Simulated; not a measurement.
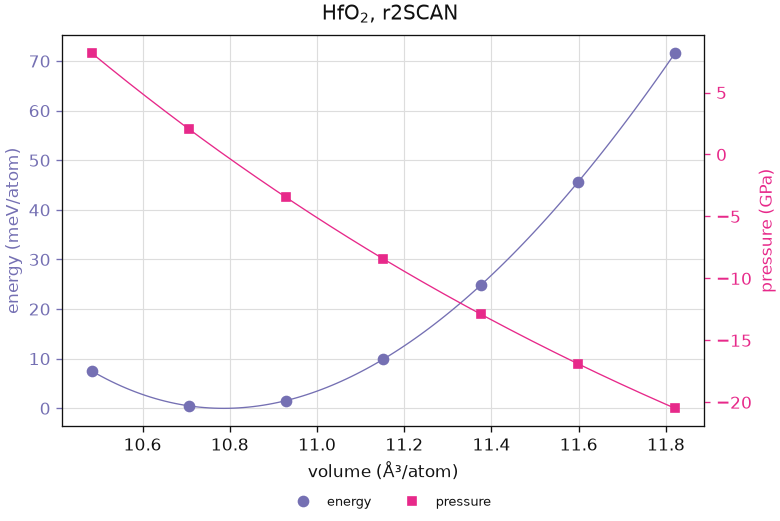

Figure. Energy and pressure against volume for HfO₂, space group Fm-3m (No. 225).

A third-order Birch–Murnaghan fit gives V0 = 10.79 Å³/atom, B0 = 271 GPa and B′ = 4.2. The energy is 7.58 meV/atom at volume 10.48 Å³/atom and 71.62 meV/atom at 11.82 Å³/atom; the lowest computed point is at volume 10.71 Å³/atom (0.51 meV/atom), in a single well. The pressure falls from 8.20 GPa at volume 10.48 Å³/atom to −20.49 GPa at 11.82 Å³/atom, and changes sign near 10.79 Å³/atom.

Calculation: plane-wave DFT, no spin polarisation; energies at scaled volumes of the given cell, shape and fractions fixed, counted from the fit's minimum, third-order Birch-Murnaghan fit. Level: r2SCAN.

| setting | value |
| --- | --- |
| k mesh | 9×9×9 |
| occupations | Fermi–Dirac |
| smearing width | 0.05 eV |
| potentials | built-in PAW |
| wave cutoff | 500 eV |
| density cutoff | 2000 eV |

Cell as given: a = 3.617 Å, b = 3.617 Å, c = 3.617 Å, α = 60.00°, β = 60.00°, γ = 60.00°; 3 atoms.

Time and hardware: the r2SCAN equation of state behind this (3 atoms in its input) took 30 s of wall time on 2 threads of Arm Neoverse N1. The host was shared, so the time is rough. The program was a development build.
